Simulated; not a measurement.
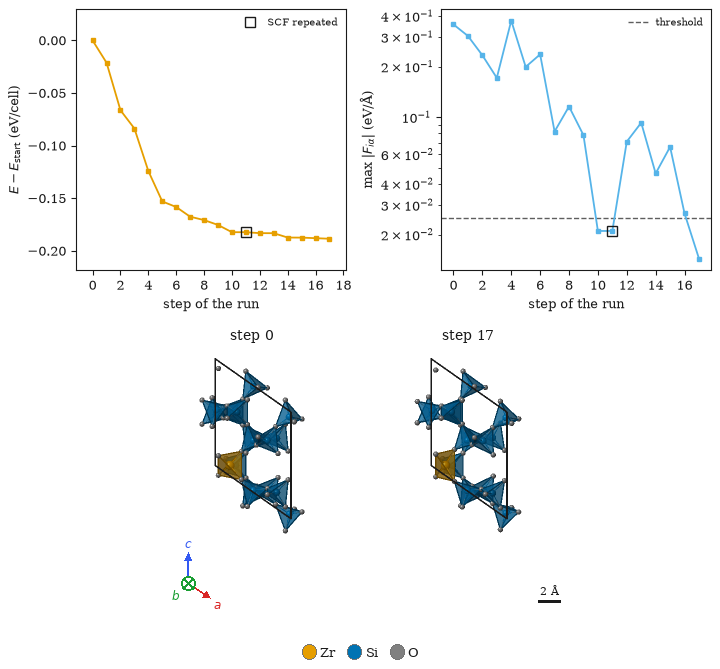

First and last geometry of a relaxation of a defect cell of composition ZrSi$_{15}$O$_{32}$ (cell charge −1), with the history of the run. A polyhedral model of the cell of the calculation, seen along the b axis.

Case: Zr on a Si site (a), charge -1, atoms relaxed at the host's cell.

The calculation used DFT PBE, scalar-relativistic, plane waves, PAW. (plane-wave cutoff 420 eV; k-point mesh 2 × 2 × 2; occupations gaussian; smearing width 0.01 eV; mesh shifted by (0.5, 0.5, 0.5); collinear spin; atoms relaxed in a fixed cell; force threshold 0.025 eV/Å; at most 45 steps)

What do the curves and the structures tell?

Answer. It converged. The largest moves, 0.36 Å, are those of O atoms. Largest moves by element: O 0.36 Å, Si 0.24 Å, Zr 0.03 Å. The lattice vectors keep their values. Some distances before and after: O–Zr 1.947 → 2.017 Å, O–Si 1.621 → 1.603 Å, O–Si 1.642 → 1.657 Å, O–Si 1.625 → 1.639 Å. Bond angles that change, for instance: O–Zr–O 111.7° → 130.8°, O–Zr–O 112.5° → 125.2°, Si–O–Si 156.0° → 146.5°. Over 16 accepted moves (17 points after the start) the energy falls by 0.188 eV per cell of the calculation. Largest force component: 0.36 eV/Å at the start, 0.014 eV/Å at the end. 1 step only repeated the SCF at the same geometry. The forces were under the threshold at step 10 (counted from 0), but the run went on from there.

| step | E − E(0), meV/atom | largest force component, eV/Å | note |
| --- | --- | --- | --- |
| 0 | 0.00 | 0.3564 |  |
| 1 | -0.44 | 0.3043 |  |
| 2 | -1.38 | 0.2336 |  |
| 3 | -1.74 | 0.1714 |  |
| 4 | -2.59 | 0.3754 |  |
| 5 | -3.19 | 0.1992 |  |
| 6 | -3.30 | 0.2365 |  |
| 7 | -3.49 | 0.0822 |  |
| 8 | -3.56 | 0.1157 |  |
| 9 | -3.65 | 0.0782 |  |
| 10 | -3.80 | 0.0210 |  |
| 11 | -3.80 | 0.0210 | same geometry, SCF repeated |
| 12 | -3.81 | 0.0715 |  |
| 13 | -3.82 | 0.0927 |  |
| 14 | -3.90 | 0.0463 |  |
| 15 | -3.90 | 0.0665 |  |
| 16 | -3.91 | 0.0267 |  |
| 17 | -3.93 | 0.0144 |  |

Limits of the set-up: the cell is charged, on a uniform background, and energies carry no finite-size correction.

Cost: the PBE relaxation behind this (48 atoms in its input) took 19 min (wall time) on 4 threads of Arm Neoverse V1, with a peak memory of 2.9 GiB. Launch command: `dft run input.yaml --threads 4 --pin off --max-ram 10240MiB --backend cpu --events-out ev --progress --plain --runs-dir out`. The machine was shared, and the program was a development build.
